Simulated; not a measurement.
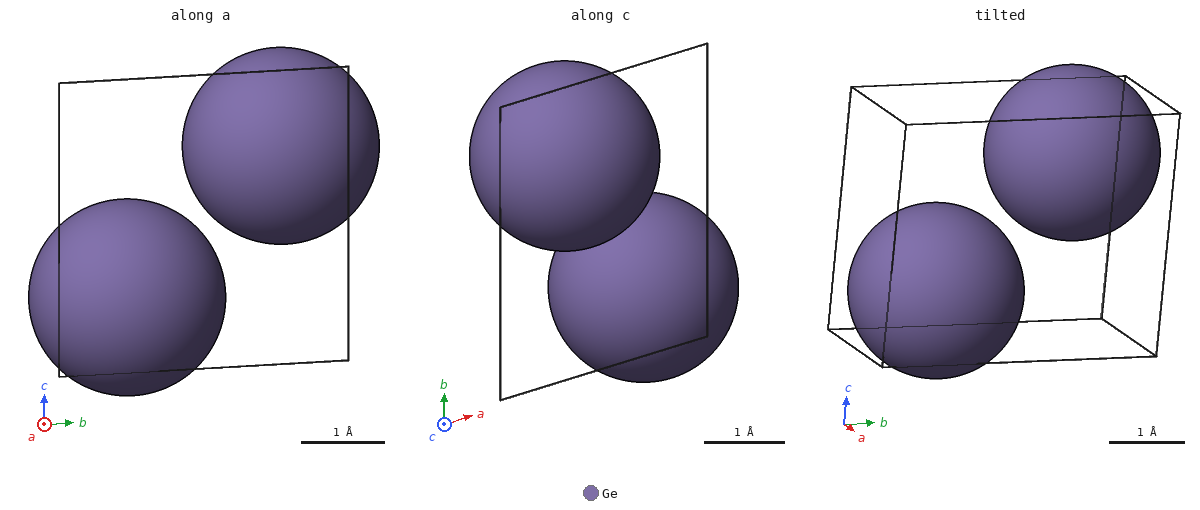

Structure drawing (space-filling), viewed along the a axis, along the c axis and slightly off an axis. The wireframe shows the conventional unit cell. Cell: a = 2.870 Å, b = 3.714 Å, c = 3.764 Å, α = 80.84°, β = 70.81°, γ = 70.90°.

The element is germanium. Space group: P-1 (No. 2). Lattice: primitive triclinic. The cell holds two atoms.

The structure was taken from a structure listed in the Materials Project. The cell was then strained or its atoms displaced on purpose. A calculation with the program used it as input.

The PBEsol single point behind this (2 atoms in its input) took 21 s of wall time on one thread (processor not recorded). The program was a development build.
